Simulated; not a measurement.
Here is a crystal structure:

```
C
1.0
     2.45625    0.00000    0.00000
    -1.22812    2.12717    0.00000
     0.00000    0.00000   29.49188
C
12
Direct
  0.66667 0.33333 0.13279
  0.66667 0.33333 0.63279
  0.66667 0.33333 0.86721
  0.66667 0.33333 0.36721
  0.00000 0.00000 0.75026
  0.33333 0.66667 0.36721
  0.00000 0.00000 0.25026
  0.66667 0.33333 0.75026
  0.33333 0.66667 0.86721
  0.33333 0.66667 0.25026
  0.33333 0.66667 0.63279
  0.33333 0.66667 0.13279
```

Question: Characterise the structure given above.

Answer: The element is carbon. The cell holds twelve atoms. C sits among three C in a trigonal planar arrangement at 1.42 Å. The contacts within bonding distance build C layers parallel to (001).

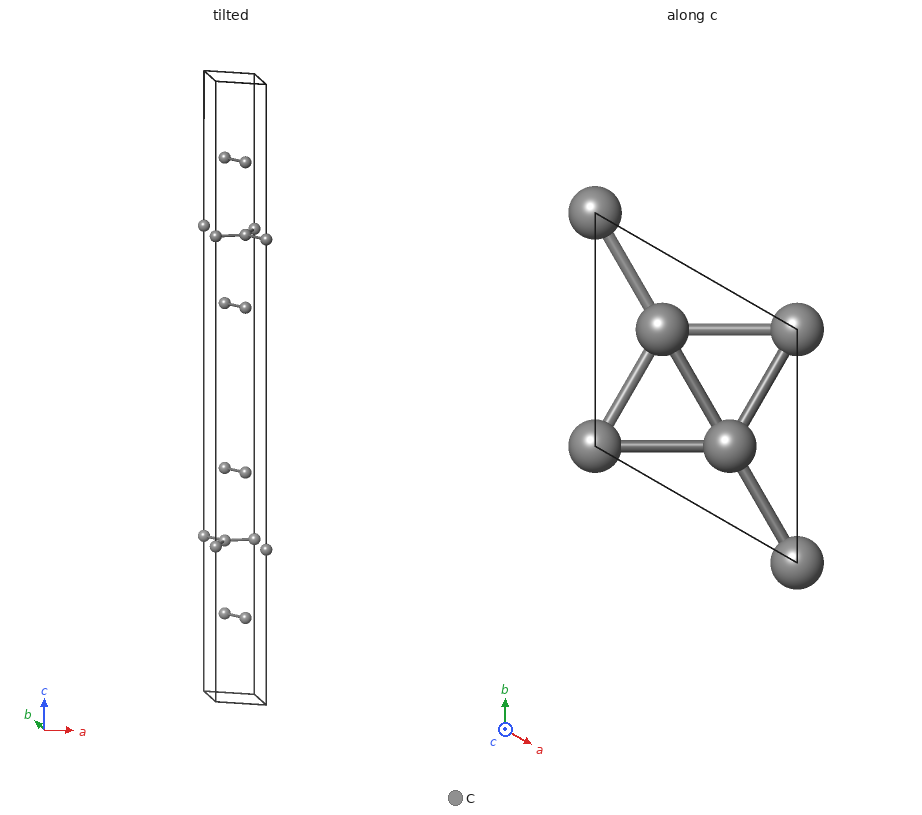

Ball-and-stick model, viewed slightly off an axis and along the c axis. The parallelepiped is the simulation cell.

It goes back to a structure listed in the Materials Project. Earlier steps of the study may have refined or changed the cell and positions. It was run through an electronic-structure code as a DFT input.

Run time: a run of the PBE single point behind this (12 atoms in its input) needed 16 s of wall time on 4 threads of Intel Xeon at 2.5 GHz (Skylake/Cascade Lake), with a peak memory of 0.47 GiB. The host was shared with other jobs. The program was a development build.
